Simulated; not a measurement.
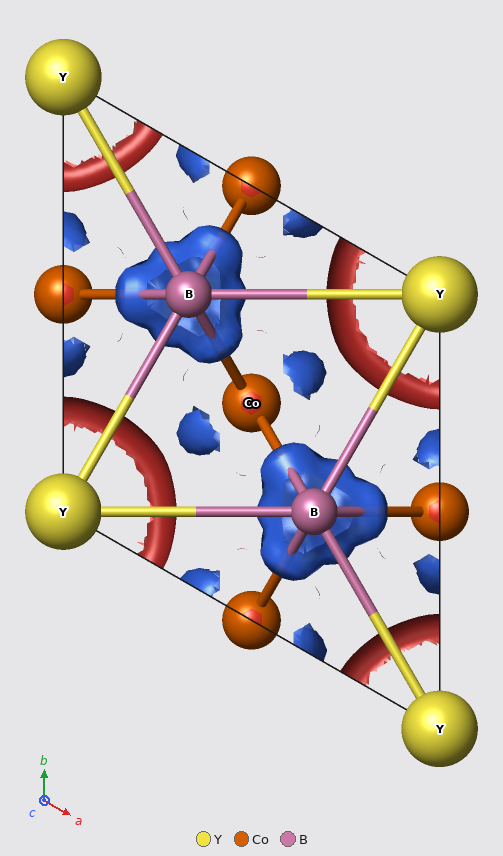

Figure 1: YCo₃B₂. Deformation density (self-consistent density less superposed neutral spherical atoms): blue surfaces at +0.04 and red ones at −0.04 e/Å³, in the conventional cell seen along the c axis (the regions close to the nuclei are left out). Cores are masked to 1.0 Å (Y), 0.8 Å (Co) and 0.7 Å (B).

Space group P6/mmm; the calculation finds a residual pressure of about −4 GPa at this fixed cell; spin-polarised.

Method: DFT PBE, scalar-relativistic, plane waves, PAW.

In a PAW calculation such maps are meaningful between the atoms, not at the nuclei.

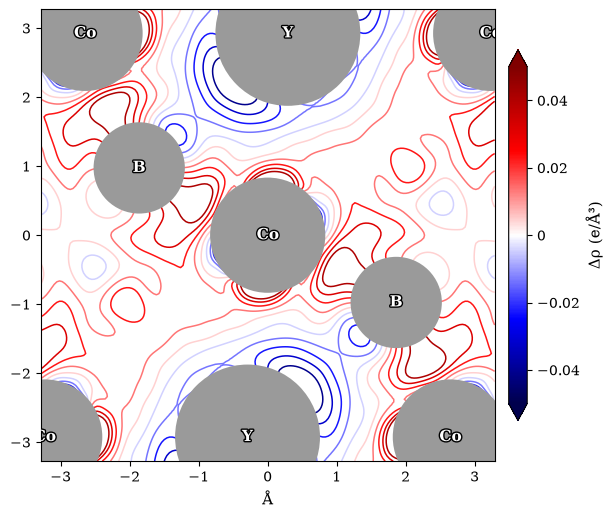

The same field as a map on the (111) plane of the conventional cell, with grey discs over the atomic cores.

> Describe the bonding charge.

B–Co (2.10 Å): Δρ is +0.05 e/Å³ at the midpoint (close to a masked core, so read it with care). Co–Co (2.52 Å): Δρ is +0.017 e/Å³ at the midpoint (this contact isn't in the plane drawn). B–Y (2.91 Å): Δρ is −0.03 e/Å³ at the midpoint, so little or no bond charge builds up halfway. Co–Y (2.94 Å): Δρ is −0.008 e/Å³ at the midpoint. Over the whole cell, outside the masked cores, the largest gain lies at the edge of the masked cores of Co and B, and the largest loss lies at the edge of the masked core of Y. The rearranged charge, half the integral of |Δρ|, is about 0.13 e an atom. Bader charges: Y +1.56, Co −0.21 and B −0.47 e. Among metals such charges hang on how the charge between the atoms is shared out.

> Metal or insulator at this level?

It is metallic at this level of theory.

Run time: 61 s on 2 threads of Arm Neoverse V1, on a shared host, peak memory 0.67 GiB.
